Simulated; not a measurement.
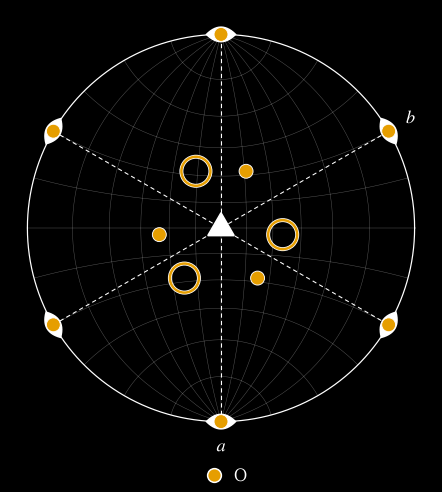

Crystal: LaAlO3, the geometry relaxed with DFT, LDA, plane waves, PAW. Directions from one lanthanum atom at (1/3, 2/3, 11/12) to its bonded neighbours, in stereographic projection down c (filled: above the plane of the page or in it, open: below). Symmetry computed with spglib at a tolerance of 0.002 Å; standard conventional cell.

Neighbours are counted up to 3.18 Å for O; other elements are left out. The symmetry elements of the site are drawn in: heavy lines are mirror planes (a heavy rim: a mirror in the plane of the page); lens, triangle, square and hexagon are 2-, 3-, 4- and 6-fold axes, a lens in an open square is −4, a triangle in an open hexagon −6; thin dashed diameters join the ends of axes that lie in the page; a small open circle marks inversion.

```
CELL_PARAMETERS angstrom
5.30181 0.00000 0.00000
-2.65091 4.59151 0.00000
0.00000 0.00000 12.93437
ATOMIC_POSITIONS crystal
La 0.33333 0.66667 0.91667
La 0.33333 0.66667 0.41667
Al 0.00000 0.00000 0.00000
Al 0.33333 0.66667 0.16667
O 0.53108 0.53108 0.25000
O 0.00000 0.46892 0.25000
O 0.46892 0.00000 0.25000
O 0.13559 0.80226 0.08333
O 0.19774 0.33333 0.08333
O 0.66667 0.86441 0.08333
La 0.00000 0.00000 0.25000
La 0.00000 0.00000 0.75000
Al 0.66667 0.33333 0.33333
Al 0.00000 0.00000 0.50000
O 0.19774 0.86441 0.58333
O 0.66667 0.80226 0.58333
O 0.13559 0.33333 0.58333
O 0.80226 0.13559 0.41667
O 0.86441 0.66667 0.41667
O 0.33333 0.19774 0.41667
La 0.66667 0.33333 0.58333
La 0.66667 0.33333 0.08333
Al 0.33333 0.66667 0.66667
Al 0.66667 0.33333 0.83333
O 0.86441 0.19774 0.91667
O 0.33333 0.13559 0.91667
O 0.80226 0.66667 0.91667
O 0.46892 0.46892 0.75000
O 0.53108 0.00000 0.75000
O 0.00000 0.53108 0.75000
```

Q: How many neighbours are there, and at what angles?

A: 12: 3 O at 2.49 Å, 6 O at 2.65 Å, 3 O at 2.82 Å. Angles between bonds: 58° (6×), 60° (12×), 62° (6×), 86° (6×), 94° (6×), 116° (3×), 118° (6×), 120° (6×), 122° (6×), 124° (3×), 173° (3×), 180° (3×).

Q: What is the site's symmetry in the crystal?

A: Point group 32 (D3), order 6: one threefold axis, three twofold axes. In R-3c, No. 167, hexagonal axes this is Wyckoff position 6a.

The LDA relaxation behind this (10 atoms in its input) took 20 s on 4 threads of Arm Neoverse V1, with a peak memory of 0.52 GiB. The command was `dft run input.yaml --threads 4 --pin off --max-ram 7372MiB --backend cpu --events-out ev --progress --plain --runs-dir out`. The host was shared, so the time is rough. The program was a development build.
